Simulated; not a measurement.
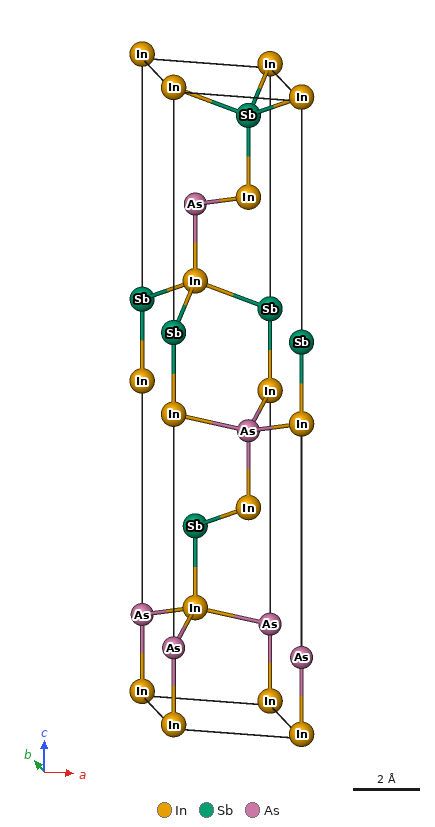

View slightly off an axis, drawn as a ball-and-stick model. Lines trace the edges of the conventional unit cell.

What structure is drawn here?

- Its composition is In2SbAs.
- The symmetry is that of R3m (No. 160), on a rhombohedral (trigonal R) lattice.
- It has 12 atoms to the cell (6 In, 3 Sb, 3 As).
- Sb is coordinated by four In in a distorted tetrahedral arrangement at about 2.6 Å. Each As atom has four In in a tetrahedral arrangement at about 2.4 Å around it. In takes two kinds of site: 3a with three Sb and one As in a distorted tetrahedral arrangement (about 2.6 Å to Sb, 2.4 Å to As); 3a with three As and one Sb in a tetrahedral arrangement (about 2.4 Å to As, 2.6 Å to Sb).
- The bonds build a three-dimensional framework.

Provenance: a structure listed in the Materials Project. The cell was then strained or its atoms displaced on purpose. It was set up as input for a calculation with the program.

The PBEsol phonon run behind this was stopped at its time limit after 11 min of wall time on 2 threads of Intel Xeon Platinum 8259CL (Skylake/Cascade Lake), with a peak memory of 4.7 GiB. The host was shared, so the time is rough. The program was a development build.
